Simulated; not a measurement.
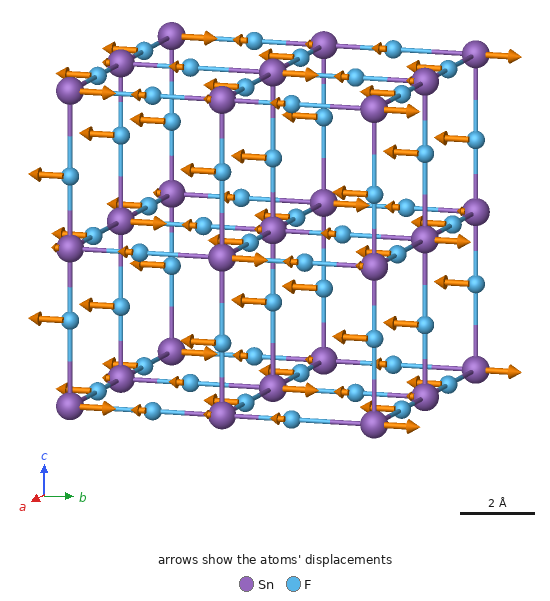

Phonons of solid SnF₃, at the zone centre. The optical levels lie at 36i (×3), 109 (×3), 119 (×3), 206 (×3), 214 (×3), 421 (×2), 458 (×3), 526 cm⁻¹. One mode is drawn. Displacements are drawn as orange arrows; their common scale and sign are arbitrary. A ball-and-stick model of the conventional cell (4 times the calculation's cell), seen slightly off an axis. Lengths and directions refer to the drawn axes.

Method: DFT PBE+D3(BJ), scalar-relativistic, plane waves, PAW. (plane-wave cutoff 420 eV; k-point mesh 6 × 6 × 6; occupations gaussian; smearing width 0.05 eV; no spin polarisation)

Frequencies are those without the non-analytic (LO–TO) term.

> Which of these frequencies is the drawn mode's?

The level at 109 cm⁻¹. This is the T₁u mode (triply degenerate; one member of the set is drawn), optical level 2 of 8, counted from below (1 lower level is imaginary, so the structure is unstable), infrared-active by symmetry. All motion is along b; the kinetic energy is shared as Sn 61 %, F 39 %.

The PBE+D3(BJ) phonon run behind this took 50 s of wall time on 2 threads of Arm Neoverse V2, with a peak memory of 0.66 GiB. Command: `dft run input.yaml --threads 2 --pin off --max-ram 5120MiB --backend cpu --events-out ev --progress --plain --runs-dir out`. The host was shared, so the time is rough. The program was a development build.
